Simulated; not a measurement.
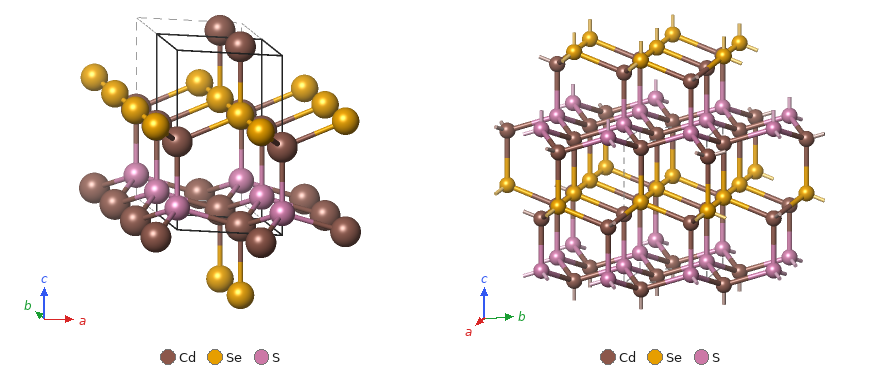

Left: the structure. Right: its underlying net. Nodes are coloured by element. Edges to nodes outside the piece are drawn as stubs.

System Cd2SeS (space group P3m1, No. 156); source of the atomic positions: the input geometry of an electronic-structure calculation (not necessarily at equilibrium).

Bonds are taken as Cd–S below 2.9 Å and Cd–Se below 3 Å. Atoms with one bond or none are removed and atoms with two bonds are replaced by edges, until no such atom is left.

The result is a uninodal 4-connected, three-periodic net: Cd, Se and S are 4-connected nodes. It is the lon net, known from lonsdaleite, wurtzite and tridymite. It is a single net, without interpenetration.

```json
{"node": "Cd, Se and S", "links": "4", "point symbol": "6^6", "coordination sequence": "4 12 25 44"}
```

Time and hardware: the PBE single point behind this (16 atoms in its input) took 10 s on 4 threads (processor not recorded). The program was a development build.
